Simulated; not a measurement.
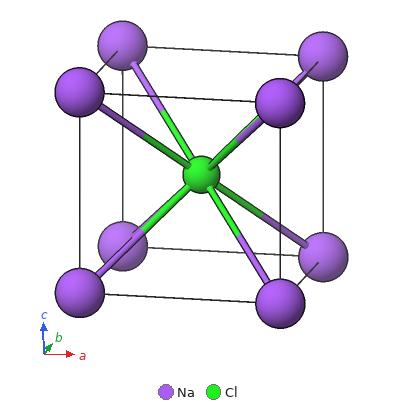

Crystal structure, ball-and-stick style, seen slightly off an axis. The unit cell is drawn as a box.

Lattice: a = 3.458 Å, b = 3.505 Å, c = 3.479 Å, α = 90.47°, β = 90.21°, γ = 90.43°.

> What is the chemical formula?

NaCl. The cell holds 1 Na, 1 Cl, counting shared atoms by their share.

> To which atoms is each Cl bonded?

Each Cl has eight Na in a cubic arrangement at about 3.0 Å.

> How do the bonded atoms link up through the crystal?

The bonds build a three-dimensional framework.

> Which ideal structure underlies this cell?

Strictly the space group is P-1 (No. 2, within 0.01 Å). It is a distorted form of a primitive cubic structure, space group Pm-3m (No. 221) within 0.25 Å: caesium chloride (CsCl, B2) type.

Source of the structure: a structure listed in the Materials Project. Earlier steps of the study may have refined or changed the cell and positions. It was set up as input for a calculation with the program.

Run time: the PBE+rVV10+U single point behind this (2 atoms in its input) lasted 0.02 s of wall time on one thread (processor not recorded). Launch command: `dft run input.yaml --threads 1 --pin off --max-ram 1331MiB --backend cpu --events-out ev --progress --plain --runs-dir out`. The program was a development build.
